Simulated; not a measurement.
**Run report: MoSe2, geometry relaxation**

- system: MoSe2 (6 atoms in the cell)
- method: DFT PBE+D3(BJ), scalar-relativistic, plane waves, PAW, PAW set soft_1, no spin polarisation

The structure derives from a Materials Project entry. Figures and captions count atoms from 1; the log counts them from 0 in places.

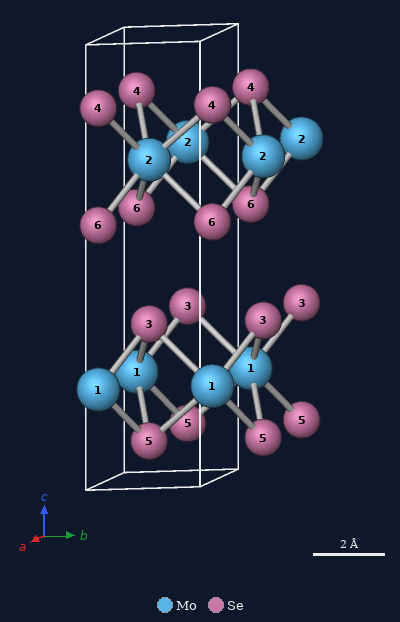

Figure 1. The structure as given in the input (ball-and-stick view of the cell of the calculation, repeated 2 × 2 × 1, seen slightly off an axis; atoms are numbered from 1 in the order of the input). An atom can appear more than once, as a periodic image. Near neighbours in the periodic cell (some may lie outside the picture): Mo has 6 Se at 2.53 Å; Se has 3 Mo at 2.53 Å.

Input file
```yaml
crystal:
  lattice:
    - [3.2768900086, 0.0, 0.0]
    - [-1.6384450043, 2.8378699929, 0.0]
    - [0.0, 0.0, 12.7354310063]
  atoms:
    - { symbol: Mo, position: [0.6666666667, 0.3333333333, 0.2499603559] }
    - { symbol: Mo, position: [0.3333333333, 0.6666666667, 0.7500396441] }
    - { symbol: Se, position: [0.3333333333, 0.6666666667, 0.381402346] }
    - { symbol: Se, position: [0.6666666667, 0.3333333333, 0.8814817109] }
    - { symbol: Se, position: [0.3333333333, 0.6666666667, 0.1185182891] }
    - { symbol: Se, position: [0.6666666667, 0.3333333333, 0.618597654] }
basis:
  ecutwfc: 420
kpoints:
  mp_grid: { grid: [9, 9, 2] }
hamiltonian:
  xc: pbe
  pseudopotentials: { kind: paw, paw: { folder: soft_1 } }
  dispersion: d3bj
scf:
  occupations: { method: gaussian, width: 0.02 }
output:
  forces: true
  stress: true
  eigenvalues: true
relax:
  adjacent_minimum: "off"
  f_tol: 0.005
  max_steps: 80
  cell: { stress_tol: 0.05 }
```

Run on 2 threads of Arm Neoverse N1, 98 GiB of memory available, shared host.

Run as:
```bash
dft run input.yaml --threads 2 --pin off --max-ram 4096MiB --backend cpu --events-out ev --progress --plain --runs-dir out
```

The program's output
```
Engine: dft, aarch64-unknown-linux-gnu
Pseudopotentials: kind: paw
Pseudopotential: Mo, paw, valence charge 14, recommended cutoff 420 eV (normal), [file]
Pseudopotential: Se, paw, valence charge 16, recommended cutoff 420 eV (normal), [file]
Functional definition: PBE
  parameter kappa = 0.804
  parameter beta = 0.06672455060314922
  exchange = pbe_x(kappa = kappa, mu = beta*pi^2/3)
  correlation = pbe_c(beta = beta)
Crystal: 6 atoms, lattice volume = 118.432 Å³
Basis set: ecut = 420 eV, 2347 PW (Γ), exchange–correlation on 48×48×180 points (8 copies of the dense FFT grid, shifted against one another)
Bands: 56, of which v1, the nominal top of the filled ones, is band 46 counted from 1 (45 counted from 0)
Symmetry: 12 space group operations
Space group: P-3m1 (ITA 164), of the structure as read, at distance tolerance 4.9e-5 Å
k-points: 24 of 162
Non-local potential: Mo, projectors of the file, l = 0: 3, l = 1: 2, l = 2: 2, l = 3: 1
Non-local potential: Se, projectors of the file, l = 0: 2, l = 1: 2, l = 2: 3, l = 3: 1
PAW form: soft (Blöchl's): semilocal exchange-correlation on the pseudo side does not see the compensation charge
PAW one-centre angular grid: Mo, 590 points (default); XC on 64 Gauss nodes
PAW one-centre angular grid: Se, 590 points (default); XC on 64 Gauss nodes
Initial density: superposition of atomic densities (chi_scale 0.1, normalization cell, long waves kept (reshape's long-wave potential 0.08 eV rms))
Initial wavefunctions: pseudopotential atomic-orbital guess
Functional: x = pbe(κ = 0.804, μ = 0.2195149727645171), c = pbe(β = 0.06672455060314922)
SCF iter   1: F=—  HF=-31796.688674 eV  |F-HF|=—  |Δ(HF+E_count)|=         —  Δρ=4.23e-2  dr2=5.70e0  ethr=3.10e-3  ⟨swp⟩=6.5  Hψ=4819  notcnv=0
preconditioner: auto → Resta (q_TF=auto, 2.616 Å⁻¹)  ε∞=6.5  [insulator: Δε(μ)=0.722 eV  Ē_g=8.733 eV  σ=0.020 eV  W_gap=1.00  n_scr=40 (ndim 8)  ℏωp=20.5 eV  f_vac=0.012  D(μ)=0.00/eV (n_scr^D=0)  ε∞_Penn≈6.5]
SCF iter   2: F=—  HF=-31795.699075 eV  |F-HF|=—  |Δ(HF+E_count)|=   9.90e-1  Δρ=2.69e-2  dr2=1.47e0  ethr=3.10e-3  ⟨swp⟩=2.0  Hψ=1862  notcnv=0  defer=47
SCF iter   3: F=—  HF=-31795.374905 eV  |F-HF|=—  |Δ(HF+E_count)|=   3.24e-1  Δρ=1.44e-2  dr2=7.50e-1  ethr=1.60e-3  ⟨swp⟩=2.4  Hψ=2083  notcnv=0  defer=48
SCF iter   4: F=—  HF=-31795.282191 eV  |F-HF|=—  |Δ(HF+E_count)|=   9.27e-2  Δρ=3.69e-3  dr2=1.90e-2  ethr=8.15e-4  ⟨swp⟩=2.0  Hψ=1715  notcnv=0  defer=48
SCF iter   5: F=—  HF=-31795.283749 eV  |F-HF|=—  |Δ(HF+E_count)|=   1.56e-3  Δρ=8.73e-4  dr2=2.63e-3  ethr=2.07e-5  ⟨swp⟩=2.1  Hψ=2421  notcnv=0  defer=48
SCF iter   6: F=—  HF=-31795.284307 eV  |F-HF|=—  |Δ(HF+E_count)|=   5.58e-4  Δρ=3.79e-4  dr2=2.04e-4  ethr=2.85e-6  ⟨swp⟩=2.0  Hψ=2521  notcnv=0  defer=48
SCF iter   7: F=—  HF=-31795.284314 eV  |F-HF|=—  |Δ(HF+E_count)|=   6.69e-6  Δρ=1.50e-4  dr2=5.81e-5  ethr=2.22e-7  ⟨swp⟩=2.0  Hψ=2352  notcnv=0  defer=48
SCF iter   8: F=—  HF=-31795.284322 eV  |F-HF|=—  |Δ(HF+E_count)|=   8.38e-6  Δρ=5.52e-5  dr2=2.99e-6  ethr=6.32e-8  ⟨swp⟩=2.0  Hψ=1676  notcnv=0  defer=48
SCF iter   9: F=—  HF=-31795.284329 eV  |F-HF|=—  |Δ(HF+E_count)|=   6.57e-6  Δρ=1.87e-5  dr2=2.96e-6  ethr=3.25e-9  ⟨swp⟩=2.1  Hψ=1729  notcnv=0  defer=48
SCF iter  10: F=—  HF=-31795.284329 eV  |F-HF|=—  |Δ(HF+E_count)|=   7.03e-8  Δρ=7.07e-6  dr2=1.44e-7  ethr=3.22e-9  ⟨swp⟩=2.0  Hψ=1452  notcnv=0  defer=48
SCF iter  11: F=-31795.284329 eV  HF=-31795.284329 eV  |F-HF|=9.18e-9  |Δ(HF+E_count)|=   8.32e-8  Δρ=3.60e-6  dr2=9.99e-9  ethr=1.09e-10  ⟨swp⟩=11.0  Hψ=5480  notcnv=0
SCF 1 converged in 11 iterations: F = -31795.284329 eV  dr2 = 9.99e-9
  greatest PAW one-centre occupation: 1.000 electrons in one spin orbital (limit 2), on the Se atom at site 4 (counted from 0), in its partial waves of l = 2
relax step   1: F+E_penalty+E_count = -31795.28432879 eV  Δ(F+E_penalty+E_count) = +0.000e0 eV  max|allowed force component| = 1.439e-3 eV/Å  Δτ_max = 0.0000 Å  P = -0.006 GPa  Ω = 118.432 Å³  (11 SCF iters, dr2 threshold 1.00e-7 eV, accepted)
Initial density: handed on by an earlier stage of this run
Initial wavefunctions: pseudopotential atomic-orbital guess (no wavefunctions were taken with the density)
iter 1 solved again at ethr=9.50e-8 eV; its pass at ethr=3.10e-3 eV (dr2=8.74e-5 eV) is discarded
SCF iter   1: F=—  HF=-31795.284349 eV  |F-HF|=—  |Δ(HF+E_count)|=         —  Δρ=3.52e-6  dr2=1.02e-8  ethr=9.50e-8  ⟨swp⟩=3.8  Hψ=8587  notcnv=0
eigensolver tolerance schedule: the retry pair's looser diagonalisation over-reported the residual by 8593.61 of it (diagonalisation noise at 0.36 of the residual, at the tolerance the schedule requests for it); recorded, not acted on — ethr = c·dr2/N_el stays at c = 1.0e-1
preconditioner: auto → Resta (q_TF=auto, 2.616 Å⁻¹)  ε∞=6.6  [insulator: Δε(μ)=0.853 eV  Ē_g=8.640 eV  σ=0.020 eV  W_gap=1.00  n_scr=40 (ndim 8)  ℏωp=20.5 eV  f_vac=0.029  D(μ)=0.00/eV (n_scr^D=0)  ε∞_Penn≈6.6]
SCF iter   2: F=—  HF=-31795.284329 eV  |F-HF|=—  |Δ(HF+E_count)|=   2.06e-5  Δρ=2.44e-6  dr2=4.77e-9  ethr=1.10e-11  ⟨swp⟩=3.0  Hψ=3110  notcnv=0
SCF iter   3: F=—  HF=-31795.284329 eV  |F-HF|=—  |Δ(HF+E_count)|=   4.70e-9  Δρ=8.49e-7  dr2=1.42e-9  ethr=5.18e-12  ⟨swp⟩=2.0  Hψ=1766  notcnv=0
SCF iter   4: F=—  HF=-31795.284329 eV  |F-HF|=—  |Δ(HF+E_count)|=   1.01e-9  Δρ=4.84e-7  dr2=3.86e-10  ethr=1.55e-12  ⟨swp⟩=2.0  Hψ=1759  notcnv=0
SCF iter   5: F=—  HF=-31795.284329 eV  |F-HF|=—  |Δ(HF+E_count)|=  7.28e-12  Δρ=2.22e-7  dr2=1.51e-10  ethr=1.00e-12  ⟨swp⟩=2.3  Hψ=2274  notcnv=0
SCF iter   6: F=-31795.284329 eV  HF=-31795.284329 eV  |F-HF|=2.18e-11  |Δ(HF+E_count)|=  3.64e-11  Δρ=1.05e-7  dr2=4.62e-11  ethr=1.00e-12  ⟨swp⟩=4.5  Hψ=4733  notcnv=0
SCF 2 converged in 6 iterations: F = -31795.284329 eV  dr2 = 4.62e-11
relax step   2: F+E_penalty+E_count = -31795.28432879 eV  Δ(F+E_penalty+E_count) = -3.227e-9 eV  max|allowed force component| = 1.406e-3 eV/Å  Δτ_max = 0.0000 Å  P = -0.006 GPa  Ω = 118.432 Å³  stress off target by 1.40e-2 GPa  SCF on the basis re-selected at this cell (its energy is not comparable with the rows above)  (6 SCF iters)
```

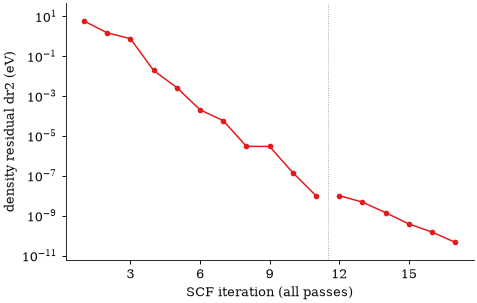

Figure 2. Convergence of the self-consistent field: density residual dr2 against the SCF iteration. The dotted lines part the SCF passes of the relaxation: geometry steps, rejected trials and re-solves on a re-selected basis. The passes take 11 and 6 iterations.

```
basis re-selected at this cell: Δ(F+E_penalty+E_count) = -3.227e-9 eV, ΔP = -0.000 GPa vs the last step (what re-selecting the basis moved, of the pressure what is left beyond the Pulay correction that the steps carried, after the strain that the cell walked since its last selection, with what the two solves' SCF thresholds leave and, on support functions, any second-order correction that the steps lacked; it is no measure of the basis error at this ecutwfc). This SCF's stress stands 1.40e-2 GPa from its target on what of the cell is left free (relax.cell.stress_tol is 5.00e-2 GPa) and its largest allowed force component is 1.41e-3 eV/Å (relax.f_tol is 5.00e-3 eV/Å): within both
SCF converged after 6 iterations
Free energy (F): -31795.284329 eV
Harris-Foulkes:  -31795.284329 eV  (|F-HF|=2.18e-11)
Internal energy: -31795.284329 eV  (E = F + TS)
E sigma→0 (E₀):  -31795.284329 eV
Fermi energy:    12.923033 eV
--- Per-component energies (eV) ---
  E_band       = -1625.222883
  E_kinetic    = 1290.688782
  E_local      = -12334.628408  (includes V_loc(G=0)·N_el)
  E_nonlocal   = -1119.743696
  E_hartree    = 6207.029819
  E_xc         = -695.309861
  E_vxc        = -804.366706  (∫ρ·V_xc dr)
  E_paw        = -14943.735147  (= ΣΔE_a)
  E_vpaw       = -1071.231169  (= ΣTr[D̂ρ^β])
  E_aug_tail   = -0.001460  (compensation charges beyond the density's cutoff)
  E_ewald      = -10196.709132
  E_disp       = -2.875227  (pairwise vdW)
  E_smearing   = -0.000000  (= −TS)
  E_closure    = -0.000000  (closes the sum)
  Σ components = -31795.284329   (vs F -31795.284329, Δ=0.00e0)
--- Forces (eV/Å), atoms counted from 1 ---
  atom   1  Mo     0.00000000    -0.00000000     0.00025308
  atom   2  Mo    -0.00000000     0.00000000    -0.00025308
  atom   3  Se     0.00000000     0.00000000     0.00140556
  atom   4  Se    -0.00000000    -0.00000000     0.00042015
  atom   5  Se     0.00000000     0.00000000    -0.00042015
  atom   6  Se     0.00000000    -0.00000000    -0.00140556
  max |Σ_I F_I| component: 1.16e-18 eV/Å
--- Stress (GPa, compression-positive) ---
       -0.002058      -0.000000       0.000000
        0.000000      -0.002058       0.000000
        0.000000       0.000000      -0.013957
  P = ⅓ Tr σ = -0.0060 GPa (-0.060 kbar)
--- Band table (eV; the first three rows and the last of 24) ---
  k-point 0: bands = ["-48.7000", "-48.7000", "-35.3200", "-35.3200", "-35.3200", "-35.3200", "-35.3197", "-35.3197", "-35.3196", "-35.3196", "-35.2848", "-35.2848", "-35.2843", "-35.2843", "-35.2838", "-35.2838", "-35.2834", "-35.2834", "-35.2711", "-35.2708", "-35.2691", "-35.2687", "-22.8642", "-22.8642", "-22.6622", "-22.6622", "-22.6622", "-22.6622", "-2.4401", "-2.0699", "-1.5322", "-0.9873", "5.8992", "7.2080", "8.9389", "9.9787", "9.9787", "9.9995", "9.9995", "10.9585", "10.9585", "11.0200", "11.0200", "11.3087", "11.8102", "12.4969", "14.9646", "14.9646", "15.0528", "15.0528", "15.1061", "15.1061", "15.3590", "15.3590", "17.8652", "18.3708"]
  k-point 1: bands = ["-48.7000", "-48.7000", "-35.3200", "-35.3200", "-35.3200", "-35.3200", "-35.3197", "-35.3197", "-35.3196", "-35.3196", "-35.2846", "-35.2846", "-35.2846", "-35.2846", "-35.2836", "-35.2836", "-35.2835", "-35.2835", "-35.2710", "-35.2709", "-35.2689", "-35.2689", "-22.8642", "-22.8642", "-22.6622", "-22.6622", "-22.6622", "-22.6622", "-2.3007", "-2.2998", "-1.2177", "-1.2168", "6.4084", "6.4100", "9.9888", "9.9888", "9.9889", "9.9889", "10.0767", "10.0783", "10.9893", "10.9893", "10.9894", "10.9894", "12.3324", "12.3341", "14.9816", "14.9816", "14.9819", "14.9819", "15.2587", "15.2587", "15.2591", "15.2591", "18.1574", "18.1574"]
  k-point 2: bands = ["-48.6971", "-48.6971", "-35.3199", "-35.3199", "-35.3197", "-35.3197", "-35.3195", "-35.3194", "-35.3191", "-35.3191", "-35.2849", "-35.2848", "-35.2844", "-35.2844", "-35.2841", "-35.2839", "-35.2837", "-35.2834", "-35.2709", "-35.2705", "-35.2688", "-35.2685", "-22.8571", "-22.8570", "-22.6951", "-22.6951", "-22.6697", "-22.6697", "-2.2654", "-1.9002", "-1.4241", "-0.9025", "6.1108", "7.4143", "8.7548", "9.5307", "9.5801", "10.1431", "10.1784", "10.3210", "10.6782", "10.7532", "10.9773", "11.3496", "11.9262", "12.1837", "14.5757", "14.6226", "14.7302", "14.8120", "14.8290", "15.1345", "15.1632", "15.3393", "18.7395", "19.1822"]
  k-point 23: bands = ["-48.6720", "-48.6720", "-35.3179", "-35.3179", "-35.3171", "-35.3170", "-35.3169", "-35.3168", "-35.3167", "-35.3167", "-35.2863", "-35.2863", "-35.2855", "-35.2855", "-35.2848", "-35.2847", "-35.2842", "-35.2842", "-35.2686", "-35.2686", "-35.2663", "-35.2663", "-22.8704", "-22.8704", "-22.8365", "-22.8365", "-22.7953", "-22.7953", "-0.1298", "-0.1298", "-0.0700", "-0.0700", "6.9290", "6.9295", "7.4007", "7.4007", "8.0372", "8.0378", "8.3002", "8.3002", "9.3517", "9.3517", "9.8677", "9.8677", "12.0649", "12.0652", "13.6736", "13.6736", "14.5520", "14.5534", "15.2085", "15.2085", "16.4211", "16.4211", "18.8103", "18.8114"]
--- Relaxed structure (1 steps of the walk, 1 accepted, 1 SCFs on fresh bases) ---
  F+E_penalty+E_count = -31795.28432879 eV   max|allowed force component| = 1.406e-3 eV/Å   (the final SCF, on the basis selected at the relaxed cell)
  cell:  # Å, volume = 118.4317 Å³
    - [3.2768900086259767, 0.0, 0.0]
    - [-1.6384450043129883, 2.8378699928775037, 0.0]
    - [0.0, 0.0, 12.7354310063]
  atoms:
    - { symbol: Mo, position: [0.6666666666666666, 0.3333333333333333, 0.24996035590000001] }
    - { symbol: Mo, position: [0.3333333333333333, 0.6666666666666666, 0.7500396441000001] }
    - { symbol: Se, position: [0.3333333333333333, 0.6666666666666666, 0.381402346] }
    - { symbol: Se, position: [0.6666666666666666, 0.3333333333333333, 0.8814817109] }
    - { symbol: Se, position: [0.3333333333333333, 0.6666666666666666, 0.11851828910000001] }
    - { symbol: Se, position: [0.6666666666666666, 0.3333333333333333, 0.618597654] }
```

Trajectory as extended XYZ (Å, eV, eV/Å), 2 frames, from step=1 to step=2
```
6
Lattice="3.2769 0.0000 0.0000 -1.6384 2.8379 0.0000 0.0000 0.0000 12.7354" Properties=species:S:1:pos:R:3:forces:R:3 step=1 energy=-31795.28433 pressure_GPa=-0.01
Mo    1.6384    0.9460    3.1834    0.0000   0.0000   0.0003
Mo    0.0000    1.8919    9.5521    0.0000   0.0000  -0.0003
Se    0.0000    1.8919    4.8573    0.0000   0.0000   0.0014
Se    1.6384    0.9460   11.2261    0.0000   0.0000   0.0005
Se    0.0000    1.8919    1.5094    0.0000   0.0000  -0.0005
Se    1.6384    0.9460    7.8781    0.0000   0.0000  -0.0014
6
Lattice="3.2769 0.0000 0.0000 -1.6384 2.8379 0.0000 0.0000 0.0000 12.7354" Properties=species:S:1:pos:R:3:forces:R:3 step=2 energy=-31795.28433 pressure_GPa=-0.01
Mo    1.6384    0.9460    3.1834    0.0000   0.0000   0.0003
Mo    0.0000    1.8919    9.5521    0.0000   0.0000  -0.0003
Se    0.0000    1.8919    4.8573    0.0000   0.0000   0.0014
Se    1.6384    0.9460   11.2261    0.0000   0.0000   0.0004
Se    0.0000    1.8919    1.5094    0.0000   0.0000  -0.0004
Se    1.6384    0.9460    7.8781    0.0000   0.0000  -0.0014
```

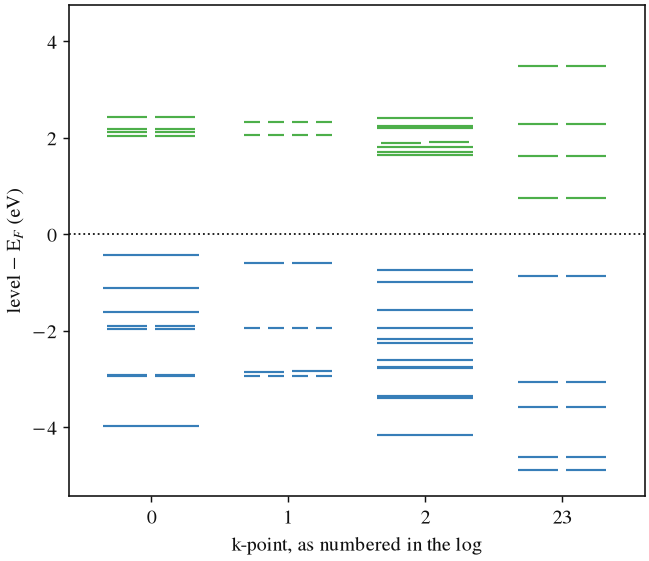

Figure 3. Kohn–Sham levels near the Fermi level (dotted) at the few k-points that the log prints; levels within 0.02 eV of each other stand side by side. Among these points the highest filled and lowest empty levels are 1.18 eV apart; the gap on the full mesh, 0.85 eV, has an edge at a point that isn't printed.

Results in brief

- outcome: converged
- space group (tolerance 0.01 Å): P6₃/mmc (194)
- electrons treated: 92
- free energy: −31795.2843 eV
- Fermi energy: 12.923 eV
- gap on the k-point mesh: 0.85 eV
- pressure: −0.01 GPa
- final volume: 118.43 Å³
- largest force (length of the vector) at the end: 0.001 eV/Å
- final cell: a = 3.277 Å, b = 3.277 Å, c = 12.735 Å, α = 90.00°, β = 90.00°, γ = 120.00°
- wall time: 21 s (CPU time 40 s)
- peak memory: 0.47 GiB
